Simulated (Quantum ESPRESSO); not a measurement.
# Projected density-of-states run of LiAu (part 3 of 3)

LiAu (4 atoms in the cell); Kohn-Sham DFT of a periodic cell, LDA with D2, PseudoDojo 0.5 SR PBE standard, no spin polarisation (Quantum ESPRESSO 7.5); cutoff 1034.03 eV, 6×4×4 k-mesh, cold smearing of 0.05 eV. The structure derives from a Materials Project entry.

Geometry of the input (Å; fractional positions):
```
-3.0839  0.0000  0.0000
0.0000  3.0839  3.0839
0.0000  3.0839  -3.0839
Li 0.0020  0.0062  0.0037
Li 0.9992  0.5020  0.4933
Au 0.4953  0.4908  0.0061
Au 0.5035  0.0010  0.4970
```

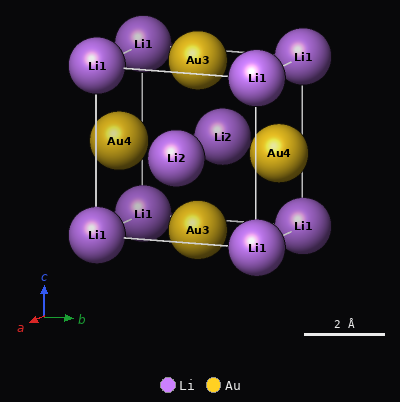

Fig. 1: The structure as given in the input (spheres-only view of the cell of the calculation, seen slightly off an axis; atoms are numbered from 1 in the order of the input). An atom can appear more than once, as a periodic image.

## Log, continued
```
   -92.6982 -92.6956 -44.1164 -44.1129 -44.0897 -44.0863 -44.0747 -44.0731
   -31.7305 -31.7294   7.5436   7.5772   7.6943   7.7279   8.5947   8.6885
     8.7129   8.7502   9.3601   9.3778  10.2583  10.3224  14.6082  14.6601
    17.5587  17.5929  21.6773  21.6996  23.8526  23.8764  26.0446

          k = 0.3333-0.1250-0.3750 (  4426 PWs)   bands (ev):

   -92.6982 -92.6956 -44.1164 -44.1129 -44.0897 -44.0863 -44.0747 -44.0731
   -31.7305 -31.7294   7.5376   7.5748   7.7021   7.7322   8.5938   8.6860
     8.7133   8.7472   9.3603   9.3776  10.2588  10.3230  14.6107  14.6625
    17.5579  17.5919  21.6701  21.6939  23.8587  23.8870  26.0445

          k =-0.3333 0.1250-0.3750 (  4426 PWs)   bands (ev):

   -92.6982 -92.6956 -44.1164 -44.1129 -44.0897 -44.0863 -44.0746 -44.0731
   -31.7307 -31.7292   7.5422   7.5786   7.6944   7.7279   8.5961   8.6858
     8.7168   8.7465   9.3640   9.3746  10.2595  10.3218  14.6099  14.6585
    17.5476  17.6033  21.6622  21.7182  23.8054  23.9131  26.0092

          k =-0.5000-0.1250-0.1250 (  4446 PWs)   bands (ev):

   -92.6982 -92.6949 -44.1122 -44.1085 -44.1049 -44.0973 -44.0763 -44.0751
   -31.7325 -31.7233   6.8895   7.4206   7.4639   7.5948   7.8311   8.3811
     8.4838   9.4537   9.8013  10.1606  11.5642  11.8838  13.8475  15.5164
    18.3346  19.5564  20.8815  22.3033  22.4613  22.7307  23.5958

          k =-0.5000 0.2500 0.2500 (  4464 PWs)   bands (ev):

   -92.6979 -92.6952 -44.1028 -44.1009 -44.0992 -44.0934 -44.0905 -44.0877
   -31.7287 -31.7276   7.7904   7.8399   7.9160   8.0161   8.0413   8.0968
     8.5642   8.7129   9.0960   9.1196  11.9948  12.0355  13.3990  13.4844
    20.3399  20.3715  20.9719  21.1964  21.3762  21.4508  23.9483

          k =-0.5000 0.0000 0.2500 (  4434 PWs)   bands (ev):

   -92.6980 -92.6951 -44.1177 -44.1040 -44.1012 -44.0981 -44.0875 -44.0661
   -31.7314 -31.7248   7.1447   7.2728   7.7977   7.9253   7.9789   8.3430
     8.8216   8.8930   9.3084  10.4646  11.6162  12.0876  14.5717  14.5733
    14.7222  19.2042  21.0945  22.0238  23.7210  23.9950  24.0090

          k =-0.5000 0.1250 0.3750 (  4432 PWs)   bands (ev):

   -92.6979 -92.6953 -44.1152 -44.1117 -44.1027 -44.0993 -44.0737 -44.0721
   -31.7289 -31.7279   7.4137   7.4281   7.7926   7.8109   8.5329   8.5730
     8.6349   8.7424   9.8160   9.8443  12.1251  12.1853  13.0071  13.0739
    16.4528  16.5984  21.4206  21.4620  24.2908  24.3681  25.4627

     the Fermi energy is    12.4087 ev

!    total energy              =    -620.88380567 Ry
     estimated scf accuracy    <          4.5E-11 Ry
     smearing contrib. (-TS)   =      -0.00012812 Ry
     internal energy E=F+TS    =    -620.88367755 Ry

     The total energy is F=E-TS. E is the sum of the following terms:
     one-electron contribution =    -261.64718837 Ry
     hartree contribution      =     142.26551197 Ry
     xc contribution           =    -109.62147073 Ry
     ewald contribution        =    -391.51248520 Ry
     Dispersion Correction     =      -0.36804522 Ry

     convergence has been achieved in  11 iterations

     Forces acting on atoms (cartesian axes, Ry/au):

     atom    1 type  1   force =     0.00220721   -0.02095011   -0.00757636
     atom    2 type  1   force =    -0.00020118    0.01175573   -0.01247714
     atom    3 type  2   force =    -0.00493111    0.00183184    0.02457203
     atom    4 type  2   force =     0.00292508    0.00736253   -0.00451853

     Total force =     0.038855     Total SCF correction =     0.000010

     Computing stress (Cartesian axis) and pressure

          total   stress  (Ry/bohr**3)                   (kbar)     P=      -95.72
  -0.00047306  -0.00000021  -0.00000286          -69.59       -0.03       -0.42
  -0.00000021  -0.00073052   0.00000145           -0.03     -107.46        0.21
  -0.00000286   0.00000145  -0.00074857           -0.42        0.21     -110.12

=------------------------------------------------------------------------------=
   JOB DONE.
=------------------------------------------------------------------------------=
```

## File pp_density.out
```
This program is part of the open-source Quantum ESPRESSO suite
     for quantum simulation of materials; please cite
         "P. Giannozzi et al., J. Phys.:Condens. Matter 21 395502 (2009);
         "P. Giannozzi et al., J. Phys.:Condens. Matter 29 465901 (2017);
         "P. Giannozzi et al., J. Chem. Phys. 152 154105 (2020);
          URL
     in publications or presentations arising from this work. More details at

     ./tmp/pwscf.save/

     IMPORTANT: XC functional enforced from input :
     Exchange-correlation= PZ
                           (   1   1   0   0   0   0   0)
     Any further DFT definition will be discarded
     Please, verify this is what you really want

     G-vector sticks info
     --------------------
     sticks:   dense  smooth     PW     G-vecs:    dense   smooth      PW
     Sum        1161    1161    349                35553    35553    5729

     Using Slab Decomposition

     Calling punch_plot, plot_num =   0
     Writing data to file  density.dat
     Reading data from file  density.dat

     Writing data to be plotted to file density.cube
     Plot Type: 3D                     Output format: Gaussian cube

=------------------------------------------------------------------------------=
   JOB DONE.
=------------------------------------------------------------------------------=
```

## File pp_elf.out
```
This program is part of the open-source Quantum ESPRESSO suite
     for quantum simulation of materials; please cite
         "P. Giannozzi et al., J. Phys.:Condens. Matter 21 395502 (2009);
         "P. Giannozzi et al., J. Phys.:Condens. Matter 29 465901 (2017);
         "P. Giannozzi et al., J. Chem. Phys. 152 154105 (2020);
          URL
     in publications or presentations arising from this work. More details at

     ./tmp/pwscf.save/

     IMPORTANT: XC functional enforced from input :
     Exchange-correlation= PZ
                           (   1   1   0   0   0   0   0)
     Any further DFT definition will be discarded
     Please, verify this is what you really want

     G-vector sticks info
     --------------------
     sticks:   dense  smooth     PW     G-vecs:    dense   smooth      PW
     Sum        1161    1161    349                35553    35553    5729

     Using Slab Decomposition

     Calling punch_plot, plot_num =   8
     Message from routine do_elf_kin:
     elf/kin + US not fully implemented
     Writing data to file  elf.dat
     Reading data from file  elf.dat

     Writing data to be plotted to file elf.cube
     Plot Type: 3D                     Output format: Gaussian cube

=------------------------------------------------------------------------------=
   JOB DONE.
=------------------------------------------------------------------------------=
```

## File projwfc.out
```
This program is part of the open-source Quantum ESPRESSO suite
     for quantum simulation of materials; please cite
         "P. Giannozzi et al., J. Phys.:Condens. Matter 21 395502 (2009);
         "P. Giannozzi et al., J. Phys.:Condens. Matter 29 465901 (2017);
         "P. Giannozzi et al., J. Chem. Phys. 152 154105 (2020);
          URL
     in publications or presentations arising from this work. More details at

     ./tmp/pwscf.save/

     IMPORTANT: XC functional enforced from input :
     Exchange-correlation= PZ
                           (   1   1   0   0   0   0   0)
     Any further DFT definition will be discarded
     Please, verify this is what you really want

     G-vector sticks info
     --------------------
     sticks:   dense  smooth     PW     G-vecs:    dense   smooth      PW
     Sum        1161    1161    349                35553    35553    5633

     Using Slab Decomposition

     Optimized tetrahedron method (read from file)
     [opt_tetra]  Optimized tetrahedron method is used.

     Calling projwave ....

  Problem Sizes
  natomwfc =           24
  nbnd     =           31
  nkstot   =          164
  npwx     =         4480
  nkb      =           66

     Atomic states used for projection
     (read from pseudopotential files):

     state #   1: atom   1 (Li ), wfc  1 (l=0 m= 1)
     state #   2: atom   1 (Li ), wfc  2 (l=0 m= 1)
     state #   3: atom   2 (Li ), wfc  1 (l=0 m= 1)
     state #   4: atom   2 (Li ), wfc  2 (l=0 m= 1)
     state #   5: atom   3 (Au ), wfc  1 (l=0 m= 1)
     state #   6: atom   3 (Au ), wfc  2 (l=1 m= 1)
     state #   7: atom   3 (Au ), wfc  2 (l=1 m= 2)
     state #   8: atom   3 (Au ), wfc  2 (l=1 m= 3)
     state #   9: atom   3 (Au ), wfc  3 (l=2 m= 1)
     state #  10: atom   3 (Au ), wfc  3 (l=2 m= 2)
     state #  11: atom   3 (Au ), wfc  3 (l=2 m= 3)
     state #  12: atom   3 (Au ), wfc  3 (l=2 m= 4)
     state #  13: atom   3 (Au ), wfc  3 (l=2 m= 5)
     state #  14: atom   3 (Au ), wfc  4 (l=0 m= 1)
     state #  15: atom   4 (Au ), wfc  1 (l=0 m= 1)
     state #  16: atom   4 (Au ), wfc  2 (l=1 m= 1)
     state #  17: atom   4 (Au ), wfc  2 (l=1 m= 2)
     state #  18: atom   4 (Au ), wfc  2 (l=1 m= 3)
     state #  19: atom   4 (Au ), wfc  3 (l=2 m= 1)
     state #  20: atom   4 (Au ), wfc  3 (l=2 m= 2)
     state #  21: atom   4 (Au ), wfc  3 (l=2 m= 3)
     state #  22: atom   4 (Au ), wfc  3 (l=2 m= 4)
     state #  23: atom   4 (Au ), wfc  3 (l=2 m= 5)
     state #  24: atom   4 (Au ), wfc  4 (l=0 m= 1)

[... projections at each k point ...]
Lowdin Charges:

     Atom #   1: total charge =   2.6869, s =  2.6869,
     Atom #   1: total charge =   2.6869, p =  0.0000, pz=  0.0000, px=  0.0000, py=  0.0000,
     Atom #   1: total charge =   2.6869, d =  0.0000, dz2=  0.0000, dxz=  0.0000, dyz=  0.0000, dx2-y2=  0.0000, dxy=  0.0000,
     Atom #   2: total charge =   2.6867, s =  2.6867,
     Atom #   2: total charge =   2.6867, p =  0.0000, pz=  0.0000, px=  0.0000, py=  0.0000,
     Atom #   2: total charge =   2.6867, d =  0.0000, dz2=  0.0000, dxz=  0.0000, dyz=  0.0000, dx2-y2=  0.0000, dxy=  0.0000,
     Atom #   3: total charge =  19.1040, s =  3.2862,
     Atom #   3: total charge =  19.1040, p =  5.9961, pz=  1.9987, px=  1.9987, py=  1.9987,
     Atom #   3: total charge =  19.1040, d =  9.8217, dz2=  1.9474, dxz=  1.9768, dyz=  1.9764, dx2-y2=  1.9445, dxy=  1.9765,
     Atom #   4: total charge =  19.1031, s =  3.2852,
     Atom #   4: total charge =  19.1031, p =  5.9961, pz=  1.9987, px=  1.9987, py=  1.9987,
     Atom #   4: total charge =  19.1031, d =  9.8218, dz2=  1.9477, dxz=  1.9768, dyz=  1.9764, dx2-y2=  1.9445, dxy=  1.9764,
     Spilling Parameter:   0.0095

=------------------------------------------------------------------------------=
   JOB DONE.
=------------------------------------------------------------------------------=
```

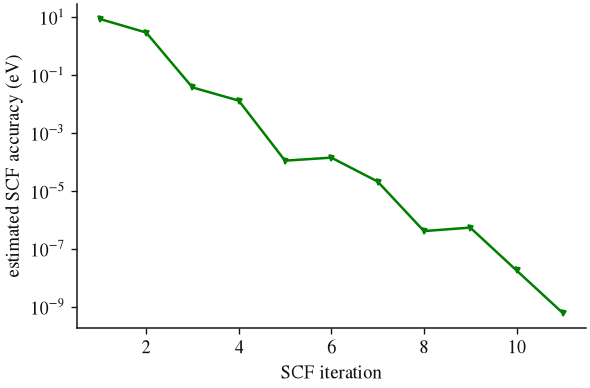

Fig. 2: Convergence of the self-consistent field: estimated SCF accuracy against the iteration. The field takes 11 iterations in all.

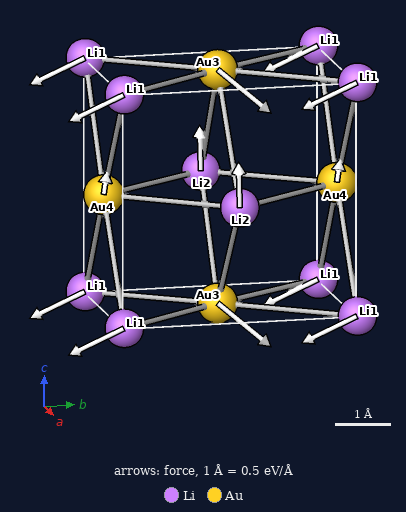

Fig. 3: Forces on the atoms as white arrows (ball-and-stick view of the cell of the calculation, seen slightly off an axis; atoms are numbered from 1 in the order of the input). The largest act on Au3 (0.65 eV/Å); Li1 (0.58 eV/Å); Li2 (0.44 eV/Å); Au4 (0.23 eV/Å). The geometry is not a stationary point of this energy.

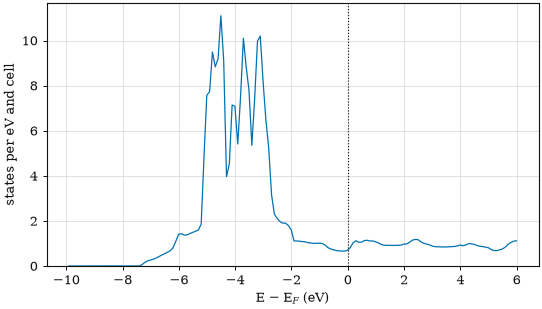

Fig. 4: Density of states from the levels on the mesh of the run, whose fine structure reflects that mesh, with energies from the Fermi level of the run. At the top of the window the curve may fall because the computed bands end.

## Summary

```tsv
quantity	value
outcome	converged
space group (tolerance 0.01 Å)	P1 (1)
electrons treated	44
free energy	−8447.5545 eV
Fermi energy	12.409 eV
gap on the k-point mesh	none (metallic)
pressure	−9.57 GPa
largest force (length of the vector)	0.646 eV/Å
hardware	1 thread of AMD EPYC (Zen 5), 16 GiB of memory available, shared host
wall time	1.7 min
peak memory	0.39 GiB
```

## Notes

Further notes kept with the run: potentials made for another functional; D2 scale of PBE kept for another functional; eigenvalues not converged. Points of doubt noted for this run: coarse mesh; d2 scale of pbe kept for another functional; potentials made for another functional. Spin–orbit coupling is left out, which matters for Au. The cell is under a tension of 9.6 GPa at this level, so it is not at its volume of zero pressure.
